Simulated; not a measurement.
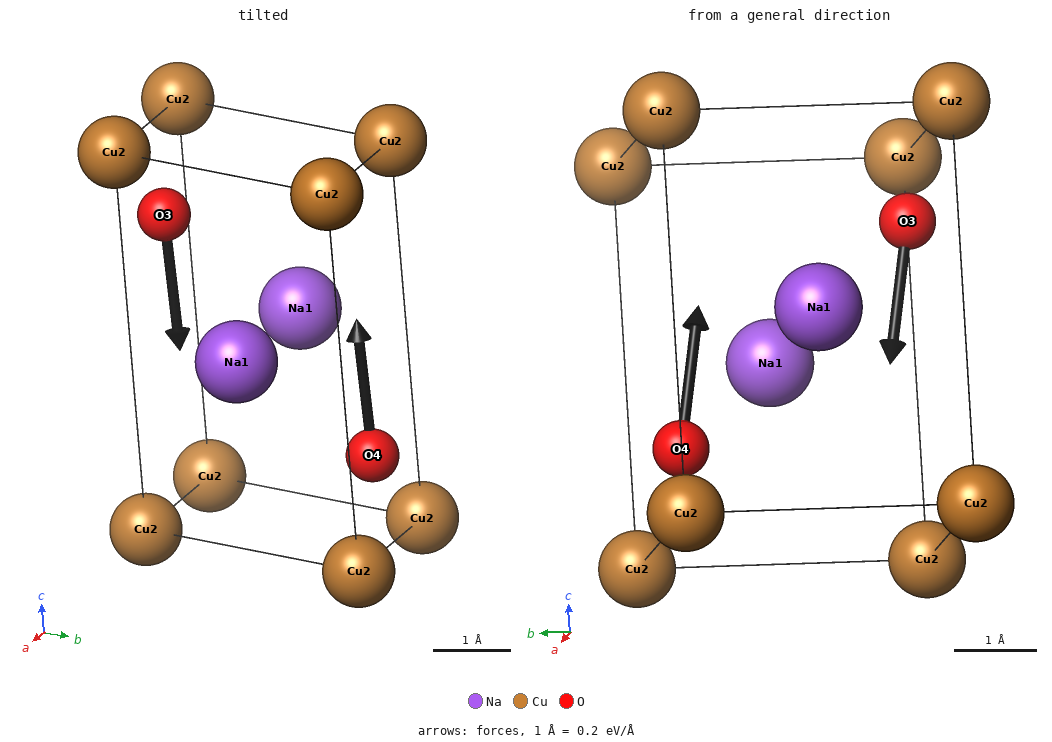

Structure drawing (spheres-only), viewed slightly off an axis and from a general direction. One cell (the run's own, in a reduced setting) is framed, with atoms on its boundary repeated. The arrows are the computed forces on the atoms.

System: NaCuO2. Electronic-structure method: unnamed code, DFT, PBE, plane waves, PAW. Parameters: E_cut = 420 eV, k-points about 0.25 Å⁻¹ apart, Fermi-Dirac smearing of 0.02 eV, no spin polarisation.

Q: Could this be the end point of a relaxation?

A: No. The atoms still feel forces of up to about 0.3 eV/Å, far above a usual threshold of 0.01 to 0.03 eV/Å.

Q: Which atom carries the strongest force?

A: O3 and O4, about 0.3 eV/Å.

The cell started as a structure listed in the Materials Project. The cell was then strained or its atoms displaced on purpose. It was run through an electronic-structure code as a DFT input.

Timing: the PBE single point behind this (4 atoms in its input) took 3.2 s of wall time on 4 threads of Arm Neoverse V2, with a peak memory of 0.46 GiB. The host was shared, so the time is rough. The program was a development build.
